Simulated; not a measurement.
# What a change does: single-point calculation on MgRh

System: MgRh (2 atoms in the cell, total charge +0.1).
Method of run 1: DFT PBE, scalar-relativistic, plane waves, PAW, no spin polarisation.

The structure derives from an entry of the Crystallography Open Database. Text and figures count atoms from 1; the logs count them from 0 in places.

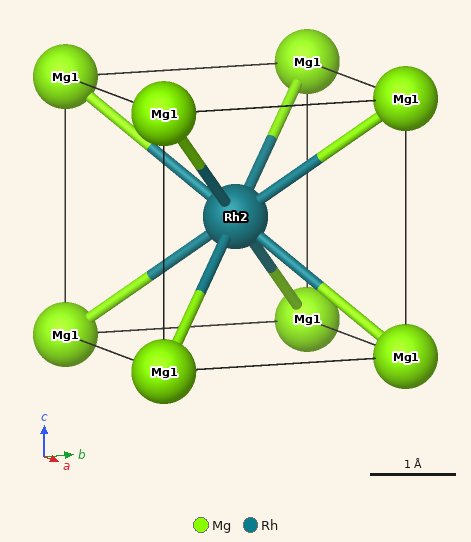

Figure 1. The structure (ball-and-stick view of the cell of the calculation, seen slightly off an axis; atoms are numbered from 1 in the order of the input). Near neighbours in the crystal (not all of them lie inside the picture): Mg has 8 Rh at 2.68 Å; Rh has 8 Mg at 2.68 Å.

**The input, run 1**
```yaml
crystal:
  lattice:
    - [3.0992, 0.0, 0.0]
    - [0.0, 3.0992, 0.0]
    - [0.0, 0.0, 3.0992]
  atoms:
    - { symbol: Mg, position: [0.0, 0.0, 0.0] }
    - { symbol: Rh, position: [0.5, 0.5, 0.5] }
total_charge: 0.1
basis:
  ecutwfc: 420
  fft_grid_basis: typed
kpoints:
  mp_grid: { grid: [12, 12, 12] }
hamiltonian:
  xc: pbe
scf:
  occupations: { method: gaussian, width: 0.05 }
output:
  forces: true
  stress: true
  eigenvalues: true
  bader: true
  write_density: true
  volumetric_format: npy
```

Launched with:
```bash
dft run input.yaml --threads 1 --pin off --max-ram 2560MiB --backend cpu --events-out ev --progress --plain --runs-dir out
```

Hardware: 1 thread of Arm Neoverse V1, 24 GiB of memory available, shared host.

**Output, shortened to warnings, some set-up lines, iterations and results (run 1)**
```
Basis set: ecut = 420 eV, 587 PW (Γ), exchange–correlation on 48×48×48 points (8 copies of the dense FFT grid, shifted against one another)
Symmetry: 48 space group operations
k-points: 84 of 1728
Initial density: superposition of atomic densities (neutral atoms scaled as one to the charged cell's electrons: chi_scale 0, normalization atom), corrected by the library's trained network
[...]
SCF iter   1: F=—  HF=-8328.989632 eV  |F-HF|=—  |Δ(HF+E_count)|=         —  Δρ=2.41e-2  dr2=1.89e-1  ethr=1.77e-3  ⟨swp⟩=5.2  Hψ=6719  notcnv=0
SCF iter   2: F=—  HF=-8328.961829 eV  |F-HF|=—  |Δ(HF+E_count)|=   2.78e-2  Δρ=1.24e-2  dr2=5.62e-2  ethr=7.04e-4  ⟨swp⟩=2.0  Hψ=2459  notcnv=0  defer=37
SCF iter   3: F=—  HF=-8328.951478 eV  |F-HF|=—  |Δ(HF+E_count)|=   1.04e-2  Δρ=8.85e-4  dr2=3.11e-4  ethr=2.09e-4  ⟨swp⟩=2.0  Hψ=2136  notcnv=0  defer=38
SCF iter   4: F=—  HF=-8328.951508 eV  |F-HF|=—  |Δ(HF+E_count)|=   3.05e-5  Δρ=1.25e-4  dr2=2.62e-6  ethr=1.16e-6  ⟨swp⟩=2.5  Hψ=2557  notcnv=0  defer=38
SCF iter   5: F=—  HF=-8328.951512 eV  |F-HF|=—  |Δ(HF+E_count)|=   3.70e-6  Δρ=2.51e-5  dr2=7.56e-8  ethr=9.75e-9  ⟨swp⟩=2.0  Hψ=2408  notcnv=0  defer=38
SCF iter   6: F=-8328.951512 eV  HF=-8328.951512 eV  |F-HF|=4.49e-10  |Δ(HF+E_count)|=   5.35e-8  Δρ=3.54e-6  dr2=1.25e-9  ethr=2.81e-10  ⟨swp⟩=5.8  Hψ=5824  notcnv=0
SCF 1 converged in 6 iterations: F = -8328.951512 eV  dr2 = 1.25e-9
SCF converged after 6 iterations
Free energy (F): -8328.951512 eV
Harris-Foulkes:  -8328.951512 eV  (|F-HF|=4.49e-10)
Internal energy: -8328.950543 eV  (E = F + TS)
E sigma→0 (E₀):  -8328.951028 eV
Entropy (-TS):   -0.000969 eV (-0.484 meV/atom)
Fermi energy:    13.799415 eV
--- Per-component energies (eV) ---
  E_band       = -465.487856
  E_kinetic    = 651.804460
  E_local      = -3255.607854  (includes V_loc(G=0)·N_el)
  E_nonlocal   = 452.204963
  E_hartree    = 1150.894900
  E_xc         = -250.914088
  E_vxc        = -315.949801  (∫ρ·V_xc dr)
  E_paw        = -3879.864116  (= ΣΔE_a)
  E_vpaw       = -299.728992  (= ΣTr[D̂ρ^β])
  E_aug_tail   = 0.000880  (compensation charges beyond the density's cutoff)
  E_ewald      = -3197.469689
  E_smearing   = -0.000969  (= −TS)
  E_closure    = -0.000000  (closes the sum)
  E_deformation_potential = 2.181410  (in the stress; not in F)
  Σ components = -8328.951512   (vs F -8328.951512, Δ=0.00e0)
--- Forces (eV/Å), atoms counted from 1 ---
  atom   1  Mg    -0.00000000     0.00000000    -0.00000000
  atom   2  Rh     0.00000000    -0.00000000     0.00000000
  max |Σ_I F_I| component: 1.29e-28 eV/Å
--- Stress (GPa, compression-positive) ---
        4.825085       0.000000       0.000000
        0.000000       4.825085       0.000000
        0.000000       0.000000       4.825085
  P = ⅓ Tr σ = 4.8251 GPa (48.251 kbar)
--- Bader charges: 2 sites ---
  site symbol  charge [e]  shift [e]
     0     Mg      1.5429     0.0002
     1     Rh     -1.4429     0.0002
  estimated error of the sums over rays = 1.2e-4 e
```

Run 2 used a changed input.

**The two runs side by side**

| quantity | run 1 | run 2 |
| --- | --- | --- |
| outcome | converged | converged |
| free energy per atom (eV) | −4164.4758 | −4163.7826 |
| energy per atom, smearing taken to zero (eV) | −4164.4755 | −4163.7824 |
| gap on the mesh (eV) | 0.00 | 0.00 |
| pressure (GPa) | 4.83 | 2.62 |
| largest force (eV/Å) | 0.000 | 0.000 |
| SCF iterations | 6 | 6 |
| irreducible k-points | 84 | 84 |
| plane waves at Γ | 587 | 587 |
| wall time (shared host) | 8.5 s | 9 s |

Which change of the input explains these differences?

The change (lines with − go, lines with + come):
```diff
-total_charge: 0.1
+  elf: true
```

The total energies belong to different systems, so their difference says nothing on which is more stable or more accurate. The pressure goes from 4.83 to 2.62 GPa. A charged cell is computed with a uniform neutralising background, so its energy and pressure depend on the cell and aren't those of a real crystal. The number of SCF iterations is the same.

**Output, shortened to warnings, some set-up lines, iterations and results (run 2)**
```
Basis set: ecut = 420 eV, 587 PW (Γ), exchange–correlation on 48×48×48 points (8 copies of the dense FFT grid, shifted against one another)
Symmetry: 48 space group operations
k-points: 84 of 1728
Initial density: superposition of atomic densities (neutral atoms: chi_scale 0, normalization atom), corrected by the library's trained network
[...]
SCF iter   1: F=—  HF=-8327.564493 eV  |F-HF|=—  |Δ(HF+E_count)|=         —  Δρ=3.39e-3  dr2=3.83e-3  ethr=1.77e-3  ⟨swp⟩=5.2  Hψ=6713  notcnv=0
SCF iter   2: F=—  HF=-8327.565664 eV  |F-HF|=—  |Δ(HF+E_count)|=   1.17e-3  Δρ=2.26e-3  dr2=2.00e-3  ethr=1.42e-5  ⟨swp⟩=2.0  Hψ=2604  notcnv=0
SCF iter   3: F=—  HF=-8327.565306 eV  |F-HF|=—  |Δ(HF+E_count)|=   3.58e-4  Δρ=4.81e-4  dr2=1.15e-4  ethr=7.40e-6  ⟨swp⟩=1.2  Hψ=1528  notcnv=0
SCF iter   4: F=—  HF=-8327.565292 eV  |F-HF|=—  |Δ(HF+E_count)|=   1.40e-5  Δρ=2.49e-4  dr2=2.66e-5  ethr=4.28e-7  ⟨swp⟩=2.0  Hψ=1893  notcnv=0
SCF iter   5: F=—  HF=-8327.565288 eV  |F-HF|=—  |Δ(HF+E_count)|=   3.47e-6  Δρ=7.76e-5  dr2=2.86e-6  ethr=9.86e-8  ⟨swp⟩=1.2  Hψ=1513  notcnv=0
SCF iter   6: F=-8327.565288 eV  HF=-8327.565288 eV  |F-HF|=7.87e-8  |Δ(HF+E_count)|=   6.01e-7  Δρ=1.42e-5  dr2=8.88e-8  ethr=3.70e-10  ⟨swp⟩=4.7  Hψ=5608  notcnv=0
SCF 1 converged in 6 iterations: F = -8327.565288 eV  dr2 = 8.88e-8
SCF converged after 6 iterations
Free energy (F): -8327.565288 eV
Harris-Foulkes:  -8327.565288 eV  (|F-HF|=7.87e-8)
Internal energy: -8327.564468 eV  (E = F + TS)
E sigma→0 (E₀):  -8327.564878 eV
Entropy (-TS):   -0.000820 eV (-0.410 meV/atom)
Fermi energy:    13.920012 eV
--- Per-component energies (eV) ---
  E_band       = -464.181111
  E_kinetic    = 653.426166
  E_local      = -3255.344452  (includes V_loc(G=0)·N_el)
  E_nonlocal   = 452.710155
  E_hartree    = 1151.096359
  E_xc         = -251.961151
  E_vxc        = -317.332438  (∫ρ·V_xc dr)
  E_paw        = -3880.022737  (= ΣΔE_a)
  E_vpaw       = -299.846217  (= ΣTr[D̂ρ^β])
  E_aug_tail   = 0.000881  (compensation charges beyond the density's cutoff)
  E_ewald      = -3197.469689
  E_smearing   = -0.000820  (= −TS)
  E_closure    = -0.000000  (closes the sum)
  Σ components = -8327.565288   (vs F -8327.565288, Δ=0.00e0)
--- Forces (eV/Å), atoms counted from 1 ---
  atom   1  Mg    -0.00000000     0.00000000    -0.00000000
  atom   2  Rh     0.00000000    -0.00000000     0.00000000
  max |Σ_I F_I| component: 2.30e-29 eV/Å
--- Stress (GPa, compression-positive) ---
        2.622337       0.000000       0.000000
        0.000000       2.622337       0.000000
        0.000000       0.000000       2.622337
  P = ⅓ Tr σ = 2.6223 GPa (26.223 kbar)
--- Bader charges: 2 sites ---
  site symbol  charge [e]  shift [e]
     0     Mg      1.5364     0.0002
     1     Rh     -1.5364     0.0002
  estimated error of the sums over rays = 1.0e-4 e
```
